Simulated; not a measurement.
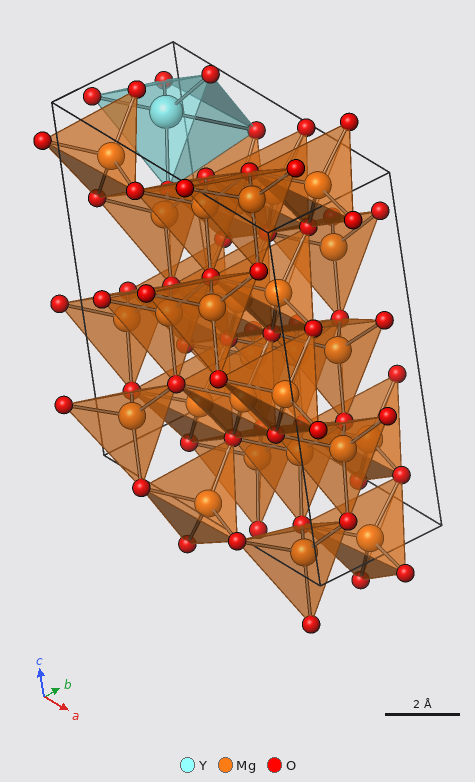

Fig. 1: The structure (polyhedral view of the cell of the calculation, seen slightly off an axis; polyhedra are completed across the faces of the cell). An atom can appear more than once, as a periodic image.

# YMg23O24: single-point calculation (part 1 of 3)

YMg23O24 (defect cell, 48 atoms in the cell), computed with DFT PBE, scalar-relativistic, plane waves, PAW, spin-polarised.

The structure derives from a Materials Project entry.

What the program printed
```
Warning: at least one further symmetry operation maps every atom of the structure, as the run holds it, onto an atom to within 2.57e-5 (fractional), and is not used: no operation is sought that the atoms, as the run holds them, miss by more than 2.00e-5, twice crystal.symmetry.tolerance (1.0e-5). The run uses 1 unitary operations. The run imposes no operation that its atoms and lattice do not hold. Figures that only the operations left out would make equal are not made equal, and some can differ by far more than the structure misses those operations by: interpolated phonon frequencies and what the tetrahedron methods give by atom among them (crystal.symmetry.tolerance lists what is known). If the more symmetric structure is meant (of a frozen-density pass: in the run whose state it reads), write the positions to more decimals or symmetrise them. If the atoms are displaced on purpose, the operation is rightly left out
Engine: dft, x86_64-unknown-linux-gnu
Pseudopotentials: kind: paw
Pseudopotential: Y, paw, valence charge 11, recommended cutoff 420 eV (normal), Y.paw
Pseudopotential: Mg, paw, valence charge 10, recommended cutoff 420 eV (normal), Mg.paw
Pseudopotential: O, paw, valence charge 6, recommended cutoff 420 eV (normal), O.paw
Functional definition: PBE
  parameter kappa = 0.804
  parameter beta = 0.06672455060314922
  exchange = pbe_x(kappa = kappa, mu = beta*pi^2/3)
  correlation = pbe_c(beta = beta)
Crystal: 48 atoms, lattice volume = 566.588 Å³
Basis set: ecut = 420 eV, 11139 PW (Γ), exchange–correlation on 108×108×150 points (8 copies of the dense FFT grid, shifted against one another)
Bands: 241, of which v1, the nominal top of the filled ones, is band 193 counted from 1 (192 counted from 0)
Symmetry: 1 space group operations
Space group: P1 (ITA 1), of the structure as read, at distance tolerance 8.3e-5 Å
Magnetic group: BNS 1.1 (UNI 1), of the structure as read, at distance tolerance 8.3e-5 Å
k-points: 8
Non-local potential: Y, projectors of the file, l = 0: 3, l = 1: 2, l = 2: 2, l = 3: 1
Non-local potential: Mg, projectors of the file, l = 0: 3, l = 1: 2, l = 2: 1
Non-local potential: O, projectors of the file, l = 0: 2, l = 1: 2, l = 2: 1
PAW form: soft (Blöchl's): semilocal exchange-correlation on the pseudo side does not see the compensation charge
PAW one-centre angular grid: Y, 590 points (default); XC on 64 Gauss nodes
PAW one-centre angular grid: Mg, 110 points (default); XC on 64 Gauss nodes
PAW one-centre angular grid: O, 110 points (default); XC on 64 Gauss nodes
Initial density: superposition of atomic densities (chi_scale 0.1, normalization cell, long waves kept (reshape's long-wave potential 0.06 eV rms))
Starting moments: Σ|m| = 1 μB on 5 of 48 sites
Initial wavefunctions: pseudopotential atomic-orbital guess
Functional: x = pbe(κ = 0.804, μ = 0.2195149727645171), c = pbe(β = 0.06672455060314922)
SCF iter   1: F=—  HF=-61776.934655 eV  |F-HF|=—  |Δ(HF+E_count)|=         —  Δρ=3.67e-2 (↑3.67e-2 ↓3.49e-2)  dr2=2.43e1  dr2_m=1.25e-1  M=0.113 μB ∫|m|=0.160 μB  β_m=0.30  ethr=3.10e-3  ⟨swp⟩=6.0  Hψ=14182  notcnv=0  defer=41
Mixer restart at iter 1: flushing history
preconditioner: auto → Resta (q_TF=auto, 2.558 Å⁻¹)  ε∞=3.4  [insulator: Δε(μ)=0.421 eV  Ē_g=13.943 eV  σ=0.050 eV  W_gap=0.59  n_scr=168 (ndim 8)  ℏωp=21.7 eV  f_vac=0.000  D(μ)=8.34/eV (n_scr^D=32)  ε∞_Penn≈3.4]
spin=Collinear: Resta preconditioning applied to the charge; magnetization (m = ρ↑ − ρ↓) channel mixes plain (no charge-response kernel on spin).
SCF iter   2: F=—  HF=-61774.895651 eV  |F-HF|=—  |Δ(HF+E_count)|=    2.04e0  Δρ=2.44e-2 (↑2.43e-2 ↓2.44e-2)  dr2=1.12e1  dr2_m=6.49e-2  M=0.104 μB ∫|m|=0.138 μB  β_m=0.56  ethr=3.10e-3  ⟨swp⟩=2.0  Hψ=4558  notcnv=0  defer=660
SCF iter   3: F=—  HF=-61779.460395 eV  |F-HF|=—  |Δ(HF+E_count)|=    4.56e0  Δρ=7.01e-3 (↑6.82e-3 ↓7.01e-3)  dr2=1.36e0  dr2_m=3.10e-3  M=0.072 μB ∫|m|=0.082 μB  β_m=0.69  ethr=2.92e-3  ⟨swp⟩=2.0  Hψ=6668  notcnv=0  defer=660
SCF iter   4: F=—  HF=-61779.932139 eV  |F-HF|=—  |Δ(HF+E_count)|=   4.72e-1  Δρ=2.71e-3 (↑2.71e-3 ↓2.64e-3)  dr2=1.30e-1  dr2_m=3.19e-5  M=0.049 μB ∫|m|=0.052 μB  β_m=0.75  ethr=3.52e-4  ⟨swp⟩=2.2  Hψ=5852  notcnv=0  defer=657
SCF iter   5: F=—  HF=-61779.973531 eV  |F-HF|=—  |Δ(HF+E_count)|=   4.14e-2  Δρ=1.28e-3 (↑1.26e-3 ↓1.28e-3)  dr2=3.21e-2  dr2_m=1.42e-5  M=0.039 μB ∫|m|=0.041 μB  β_m=0.73  ethr=3.36e-5  ⟨swp⟩=2.1  Hψ=5674  notcnv=0  defer=656
SCF iter   6: F=—  HF=-61779.981366 eV  |F-HF|=—  |Δ(HF+E_count)|=   7.84e-3  Δρ=4.39e-4 (↑4.10e-4 ↓4.39e-4)  dr2=3.32e-3  dr2_m=4.99e-6  M=0.031 μB ∫|m|=0.032 μB  β_m=0.77  ethr=8.34e-6  ⟨swp⟩=2.0  Hψ=5326  notcnv=0  defer=656
SCF iter   7: F=—  HF=-61779.986811 eV  |F-HF|=—  |Δ(HF+E_count)|=   5.44e-3  Δρ=1.64e-4 (↑1.64e-4 ↓1.63e-4)  dr2=5.78e-4  dr2_m=7.57e-7  M=0.026 μB ∫|m|=0.027 μB  β_m=0.85  ethr=8.63e-7  ⟨swp⟩=2.0  Hψ=5458  notcnv=0  defer=656
SCF iter   8: F=—  HF=-61779.987189 eV  |F-HF|=—  |Δ(HF+E_count)|=   3.78e-4  Δρ=1.20e-4 (↑1.17e-4 ↓1.20e-4)  dr2=2.42e-4  dr2_m=3.77e-7  M=0.020 μB ∫|m|=0.021 μB  β_m=0.74  ethr=1.50e-7  ⟨swp⟩=2.0  Hψ=5462  notcnv=0  defer=656
SCF iter   9: F=—  HF=-61779.987191 eV  |F-HF|=—  |Δ(HF+E_count)|=   1.78e-6  Δρ=2.00e-5 (↑1.97e-5 ↓2.00e-5)  dr2=7.08e-6  dr2_m=2.47e-7  M=0.016 μB ∫|m|=0.017 μB  β_m=0.87  ethr=6.27e-8  ⟨swp⟩=2.0  Hψ=5319  notcnv=0  defer=656
SCF iter  10: F=—  HF=-61779.987250 eV  |F-HF|=—  |Δ(HF+E_count)|=   5.94e-5  Δρ=1.23e-5 (↑1.20e-5 ↓1.23e-5)  dr2=2.26e-6  dr2_m=1.41e-7  M=0.012 μB ∫|m|=0.013 μB  β_m=0.82  ethr=1.84e-9  ⟨swp⟩=2.0  Hψ=6578  notcnv=0  defer=656
SCF iter  11: F=—  HF=-61779.987251 eV  |F-HF|=—  |Δ(HF+E_count)|=   1.31e-6  Δρ=6.59e-6 (↑6.59e-6 ↓6.16e-6)  dr2=3.94e-7  dr2_m=9.97e-8  M=0.010 μB ∫|m|=0.011 μB  β_m=0.81  ethr=5.87e-10  ⟨swp⟩=2.0  Hψ=5408  notcnv=0  defer=656
SCF iter  12: F=—  HF=-61779.987252 eV  |F-HF|=—  |Δ(HF+E_count)|=   7.57e-7  Δρ=3.76e-6 (↑3.68e-6 ↓3.76e-6)  dr2=3.55e-8  dr2_m=6.07e-8  M=0.008 μB ∫|m|=0.008 μB  β_m=0.90  ethr=1.02e-10  ⟨swp⟩=2.0  Hψ=5461  notcnv=0  defer=656
SCF iter  13: F=—  HF=-61779.987253 eV  |F-HF|=—  |Δ(HF+E_count)|=   5.06e-7  Δρ=3.01e-6 (↑3.01e-6 ↓2.64e-6)  dr2=1.84e-8  dr2_m=3.58e-8  M=0.006 μB ∫|m|=0.007 μB  β_m=0.95  ethr=9.23e-12  ⟨swp⟩=2.6  Hψ=6734  notcnv=0  defer=656
SCF iter  14: F=—  HF=-61779.987253 eV  |F-HF|=—  |Δ(HF+E_count)|=   5.73e-7  Δρ=1.65e-6 (↑1.28e-6 ↓1.65e-6)  dr2=1.46e-8  dr2_m=6.72e-9  M=0.003 μB ∫|m|=0.003 μB  β_m=0.94  ethr=4.78e-12  ⟨swp⟩=3.0  Hψ=7598  notcnv=0  defer=656
SCF iter  15: F=—  HF=-61779.987253 eV  |F-HF|=—  |Δ(HF+E_count)|=   1.12e-7  Δρ=9.58e-7 (↑9.58e-7 ↓8.31e-7)  dr2=1.08e-8  dr2_m=9.60e-10  M=0.001 μB ∫|m|=0.001 μB  β_m=0.84  ethr=3.80e-12  ⟨swp⟩=2.9  Hψ=7445  notcnv=0  defer=656
SCF iter  16: F=-61779.987253 eV  HF=-61779.987253 eV  |F-HF|=2.76e-10  |Δ(HF+E_count)|=   1.54e-8  Δρ=3.02e-7 (↑3.02e-7 ↓2.56e-7)  dr2=1.15e-9  dr2_m=7.93e-11  M=0.000 μB ∫|m|=0.000 μB  ethr=2.81e-12  ⟨swp⟩=10.5  Hψ=18755  notcnv=0
SCF 1 converged in 16 iterations: F = -61779.987253 eV  dr2 = 1.15e-9
  greatest PAW one-centre occupation: 1.000 electrons in one spin orbital (limit 2), on the Mg atom at site 8 (counted from 0), in its partial waves of l = 0
```

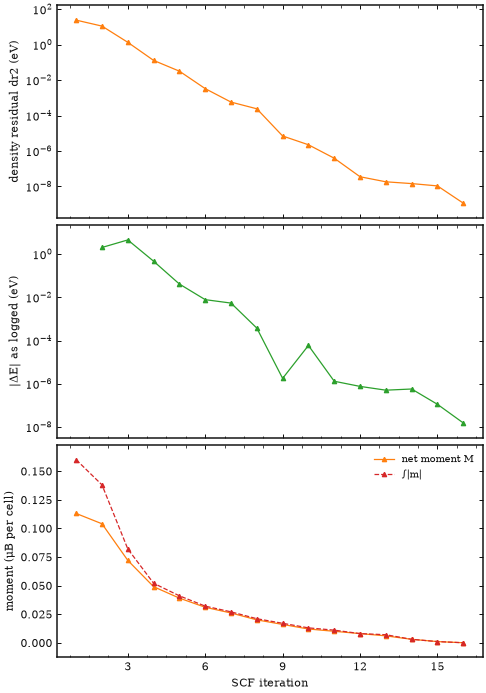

Fig. 2: Convergence of the self-consistent field: density residual dr2, size of the energy change and magnetic moment against the SCF iteration. The residual falls at every step. The net moment goes from 0.1 to 0.0 μB per cell, and ∫|m| falls to zero.

```
WARN: the starting moments were not kept: the SCF closed with an absolute magnetisation of 3.0e-4 μB, where they sum to 1 μB in size (5 sites). That is at most 0.1 of that sum. Measured as dr2_m measures the in/out step, that magnetisation stands 1.0e-9 eV from none, at or under the dr2_threshold of 1.0e-7 eV: it is no larger than a step whose dr2_m would equal this threshold. The system may hold no moment; this SCF shows only that its start led to no more than that. To try another start: raise the starting moments (crystal.atoms[].spin, magnetization.per_species, magnetization.initial_magnetization, or on a non-collinear deck that types none of these the spinor_matrix: blocks that start its atoms; where the total moment is fixed, keep their sum and leave initial_magnetization as it is; typed ones take the place of any that the run laid by itself, positive ones on a crystal's lanthanoids without a Hubbard term where scf.initial_density.shell_occupations: [] is typed) or, if the notice of its spin-set hold's release reads "site moments contracting" or "site moments show no strong build", lengthen the hold (scf.mixing.spin_hold: { on: { confirm: 4 } }). Each may lead to a state that holds a moment. A second SCF, from the converged charge density, with the starting moments and any scf.initial_density.shell_occupations laid on it anew, would have followed, and was not run: the deck does not ask for one (magnetization.retry_lost_moments is false, the default). To let it run, set magnetization.retry_lost_moments: true and run the deck again, where that key's refused combinations let it; where memory then withholds it, that run's warning says so.
SCF converged after 16 iterations
Magnetization: 0.0003 μB (192.5001 up, 192.4999 down)
Absolute magnetization: 0.0003 μB (∫|ρ↑−ρ↓|, with the PAW one-centre terms)
Spin contamination: 0.0000 ħ² per cell (⟨S²⟩ above its minimum at these occupations)
Per-site moments (μB) at R_I (Å): [(1.3875333416615967e-6, 0.8741872376951789), (8.863632138942499e-7, 0.8091189123256661), (1.0244971779398164e-6, 0.8005962401705339), (4.4830058036286187e-7, 0.8081387729109741), (3.7611318371128163e-7, 0.8035331321862016), (6.065009334010793e-7, 0.8034087853529246), (5.018580502688217e-7, 0.8092275033587326), (5.025580327384822e-7, 0.8092372532137282), (3.762648589106504e-7, 0.8035422567765178), (6.062758497670903e-7, 0.8034002701979388), (4.4858912920470254e-7, 0.808140163459876), (1.0240468768855902e-6, 0.8005897525812051), (9.101556049064348e-7, 0.8098857584086915), (1.0941356566921036e-6, 0.806817171019111), (6.498849545924283e-7, 0.8066984240727851), (8.743584827437469e-7, 0.8032977276360934), (6.397815884789119e-7, 0.8109623868260628), (4.750228269263844e-7, 0.8099694120983566), (4.894055298112226e-7, 0.8108223852156065), (4.893106265581296e-7, 0.8108264701179473), (6.396415338538212e-7, 0.8109509422510739), (4.748687883846243e-7, 0.8099704016107517), (8.742475499100541e-7, 0.8033062809979394), (6.499396512909041e-7, 0.8067099747603139), (2.5596585186571154e-6, 0.826173198998301), (1.8284457487332138e-6, 0.8308593278525566), (2.1689116296184127e-6, 0.806817171019111), (3.282489844409291e-6, 0.8087602914073226), (1.8885385339300141e-6, 0.8032977276360934), (2.378024850264491e-6, 0.8066984240727851), (1.91818821774824e-6, 0.8099694120983566), (1.9155874123797397e-6, 0.8099704016107517), (1.8912842921734482e-6, 0.8033062809979394), (2.374135398299008e-6, 0.8067099747603139), (3.280791787429701e-6, 0.8087725620876484), (2.170284425742046e-6, 0.8068193231090449), (1.7588009066839062e-6, 0.8162222710699627), (2.387207187050081e-6, 0.8119808847070532), (3.885485882558868e-6, 0.8090119515366875), (6.984123511852233e-7, 0.8114082480303884), (2.5163205068478715e-6, 0.8081387729109741), (1.6945185326279942e-6, 0.8005962401705339), (1.88615597197216e-6, 0.8034087853529246), (1.891423837799418e-6, 0.8034002701979388), (2.513192229182332e-6, 0.808140163459876), (1.6973155987971235e-6, 0.8005897525812051), (7.006412613081313e-7, 0.8114282929668998), (3.8827073192349094e-6, 0.8090222088836491)]
Free energy (F): -61779.987253 eV
Harris-Foulkes:  -61779.987253 eV  (|F-HF|=2.76e-10)
Internal energy: -61779.974199 eV  (E = F + TS)
E sigma→0 (E₀):  -61779.980726 eV
Entropy (-TS):   -0.013055 eV (-0.272 meV/atom)
Fermi energy:    10.337710 eV
--- Per-component energies (eV) ---
  E_band       = -7693.667278
  E_kinetic    = 6346.548269
  E_local      = -43683.563395  (includes V_loc(G=0)·N_el)
  E_nonlocal   = 3389.346148
  E_hartree    = 15576.766289
  E_xc         = -2659.735382
  E_vxc        = -3383.192375  (∫ρ·V_xc dr)
  E_paw        = -13330.004026  (= ΣΔE_a)
  E_vpaw       = -1516.398203  (= ΣTr[D̂ρ^β])
  E_aug_tail   = 0.059110  (compensation charges beyond the density's cutoff)
  E_ewald      = -27419.391212
  E_smearing   = -0.013055  (= −TS)
  E_closure    = -0.000000  (closes the sum)
  Σ components = -61779.987253   (vs F -61779.987253, Δ=0.00e0)
--- Forces (eV/Å), atoms counted from 1 ---
  atom   1  Y      0.00313206    -0.00205122    -0.01495704
  atom   2  Mg    -0.00044986     0.00040277    -0.00021127
  atom   3  Mg    -0.00037646     0.00105742    -0.00362946
  atom   4  Mg     0.00010904    -0.00237803     0.00017322
  atom   5  Mg    -0.00086528    -0.00161399    -0.00092481
  atom   6  Mg    -0.00101692    -0.00070374    -0.00042536
  atom   7  Mg    -0.00096796    -0.00013978    -0.00023319
  atom   8  Mg    -0.00017218     0.00081192    -0.00046489
  atom   9  Mg     0.00075423     0.00133076    -0.00130910
  atom  10  Mg     0.00051853     0.00141958    -0.00034097
  atom  11  Mg     0.00214434     0.00069260    -0.00071782
  atom  12  Mg    -0.00048092    -0.00046209    -0.00333090
  atom  13  Mg    -0.00062523     0.00015450    -0.00066181
  atom  14  Mg    -0.00407081     0.00214880     0.00897973
  atom  15  Mg    -0.00112628    -0.00016106     0.00313768
  atom  16  Mg     0.00055799    -0.00274173     0.00286280
  atom  17  Mg    -0.00032595    -0.00082755    -0.00021610
  atom  18  Mg    -0.00077443    -0.00075732     0.00017009
  atom  19  Mg     0.00057451    -0.00025679     0.00023698
  atom  20  Mg     0.00022625    -0.00069361     0.00009134
  atom  21  Mg     0.00064867     0.00034875    -0.00019088
  atom  22  Mg     0.00033673     0.00088561     0.00031095
  atom  23  Mg     0.00201248     0.00060200     0.00340166
  atom  24  Mg    -0.00019398     0.00054004     0.00286711
  atom  25  O      0.00200733    -0.00068327     0.00922015
  atom  26  O     -0.00167986     0.00125619     0.00377969
  atom  27  O      0.00153050    -0.00053838     0.00010799
  atom  28  O     -0.00086629     0.00260720    -0.00176824
  atom  29  O      0.00024053     0.00150430    -0.00007414
  atom  30  O      0.00080554    -0.00040657    -0.00116134
  atom  31  O     -0.00000080    -0.00076492     0.00022609
  atom  32  O      0.00073013     0.00022067     0.00014211
  atom  33  O     -0.00115790    -0.00056197    -0.00037625
  atom  34  O      0.00085501    -0.00032476    -0.00129075
  atom  35  O     -0.00237009    -0.00041518    -0.00134387
  atom  36  O      0.00123859    -0.00083428    -0.00020298
  atom  37  O     -0.00052098     0.00031924    -0.00125412
  atom  38  O      0.00370332    -0.00166286     0.00211326
  atom  39  O      0.00071932     0.00286768    -0.00144983
  atom  40  O      0.00048548     0.00294245     0.00068073
  atom  41  O      0.00097480     0.00125713     0.00008548
  atom  42  O      0.00015130     0.00084038    -0.00056206
  atom  43  O     -0.00043455    -0.00001153    -0.00040367
  atom  44  O     -0.00001798     0.00040705    -0.00057537
  atom  45  O     -0.00087204    -0.00159884     0.00021994
  atom  46  O     -0.00048313    -0.00058729    -0.00042709
  atom  47  O     -0.00237430    -0.00139897     0.00078883
  atom  48  O     -0.00223153    -0.00204206    -0.00104849
  max |Σ_I F_I| component: 4.41e-5 eV/Å
--- Band table (eV; the first three rows and the last of 16) ---
  k-point 0 ↑: bands = ["-66.6552", "-66.5635", "-66.5555", "-66.5316", "-66.5314", "-66.5099", "-66.5096", "-66.4169", "-66.4165", "-66.4071", "-66.4069", "-66.3209", "-66.3209", "-66.2457", "-66.2456", "-66.2192", "-66.2191", "-66.2004", "-66.2003", "-66.1920", "-66.1919", "-66.1710", "-66.1709", "-33.9297", "-33.4446", "-33.4119", "-33.4052", "-33.3503", "-33.3448", "-33.3276", "-33.3274", "-33.3270", "-33.3192", "-33.3138", "-33.2968", "-33.2958", "-33.2943", "-33.2933", "-33.2911", "-33.2676",
      "-33.2663", "-33.2659", "-33.2647", "-33.2646", "-33.2600", "-33.1960", "-33.1916", "-33.1902", "-33.1890", "-33.1857", "-33.1846", "-33.1774", "-33.1766", "-33.1631", "-33.1593", "-33.1569", "-33.1516", "-33.1016", "-33.1013", "-33.0914", "-33.0907", "-33.0688", "-33.0685", "-33.0283", "-33.0269", "-33.0079", "-33.0060", "-33.0022", "-33.0015", "-33.0014", "-32.9985", "-32.9821", "-32.9816", "-32.9802", "-32.9799", "-32.9757", "-32.9723", "-32.9680", "-32.9670", "-32.9599",
      "-32.9594", "-32.9580", "-32.9550", "-32.9546", "-32.9529", "-32.9505", "-32.9440", "-32.9426", "-32.9420", "-32.9326", "-32.9324", "-32.9223", "-32.9218", "-14.6248", "-14.6135", "-14.4334", "-10.9188", "-10.4876", "-10.4462", "-10.3998", "-10.3105", "-10.2533", "-10.1993", "-10.1649", "-10.1300", "-10.1288", "-10.1177", "-10.1056", "-10.1050", "-10.0214", "-10.0069", "-9.9659", "-9.9621", "-9.9613", "-9.9285", "-9.8928", "-9.8824", "-9.8362", "-9.8167", "-9.8071",
      "2.0735", "2.1317", "2.1729", "2.2122", "2.2342", "2.3704", "2.5620", "2.5976", "2.6457", "2.6840", "2.7157", "2.7324", "2.7782", "2.7948", "2.8469", "2.8750", "2.9416", "2.9974", "3.0526", "3.1771", "3.2364", "3.2622", "3.3830", "3.4766", "3.5706", "3.5719", "3.6174", "3.6976", "3.9388", "4.0015", "4.0464", "4.0596", "4.0693", "4.0927", "4.1106", "4.1449", "4.1740", "4.2037", "4.2326", "4.2448",
      "4.2811", "4.3425", "4.3684", "4.4008", "4.4089", "4.5041", "4.5044", "4.5310", "4.5489", "4.5563", "4.5719", "4.6007", "4.6046", "4.6225", "4.6811", "4.6944", "4.7011", "4.7892", "4.8034", "4.8125", "4.8275", "4.8372", "4.8488", "4.8702", "4.8826", "4.8831", "4.8910", "4.9765", "4.9864", "5.0213", "5.1150", "5.4381", "8.8660", "11.2843", "11.4218", "11.5536", "11.6248", "11.8695", "11.9273", "12.1408",
      "12.4995", "12.6118", "12.6344", "12.6610", "12.6723", "12.6734", "12.7812", "12.8072", "12.8453", "13.0207", "13.1818", "13.4218", "13.5263", "13.9637", "14.1246", "14.1654", "14.2994", "14.4533", "14.6379", "14.8017", "15.4088", "15.5257", "15.6043", "15.6468", "15.6981", "15.7136", "15.9193", "16.0290", "16.1386", "16.2114", "16.2711", "16.2852", "16.3985", "16.4759", "16.5275", "16.6339", "16.7227", "16.7824", "16.8569", "16.9305",
      "16.9323"]
```

Timing: the run behind this (48 atoms in its input) took 3 min on 4 threads of Intel Xeon Platinum 8375C (Ice Lake), with a peak memory of 3.5 GiB. Launch command: `dft run input.yaml --threads 4 --pin off --max-ram 10240MiB --backend cpu --events-out ev --progress --plain --runs-dir out`. The host was shared, and the program was a development build.
